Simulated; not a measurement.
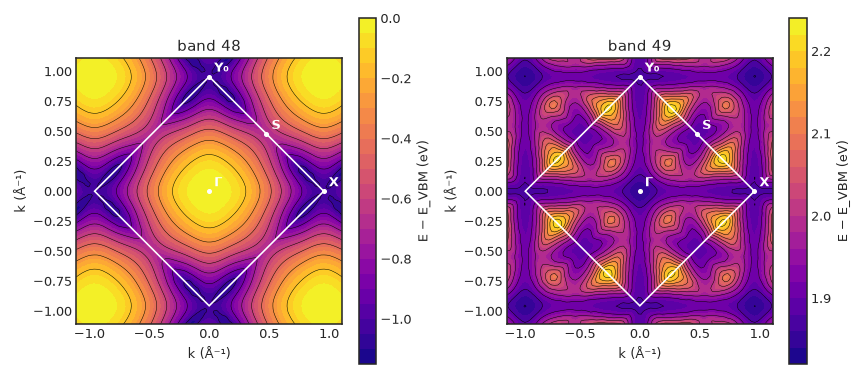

Two bands of TiO₂ in space group Imma over the plane through Γ, X and S: the highest mostly filled and the lowest mostly empty one.

Computed with an electronic-structure code, DFT PBE, scalar-relativistic, plane waves, PAW; levels and slopes on a dense k mesh at the converged density. No spin polarisation. Mesh 16×16×16, interpolated with the band slopes. Unrelaxed database geometry. The cell comes from a database of computed structures, not from a measurement.

> Give both levels and their distance at the named points.

```
point  lower band (eV)  upper band (eV)  distance (eV)
    Γ             0.00             1.84           1.84
    X            −1.04             1.87           2.91
    S            −0.71             1.88           2.59
   Y₀            −1.04             1.87           2.91
```

> Where are the band edges of the whole zone?

The valence band has one maximum at Γ, principal masses 2.86, 2.86 and 5.17 mₑ; the conduction band has one minimum at Γ, principal masses 0.58, 1.15 and 1.22 mₑ. The gap is direct, 1.84 eV at this level of theory, which underestimates gaps and can reorder valleys that lie close. Another valley lies within 0.05 eV of an edge.

Time and hardware: the run behind this (12 atoms in its input) needed 39 s (wall time) on 4 threads of Intel Xeon 6975P-C (Granite Rapids), with a peak memory of 2 GiB. Command: `dft run input.yaml --threads 4 --pin off --max-ram 9216MiB --backend cpu --events-out ev --progress --plain --runs-dir out`. The host was shared, and the program was a development build.
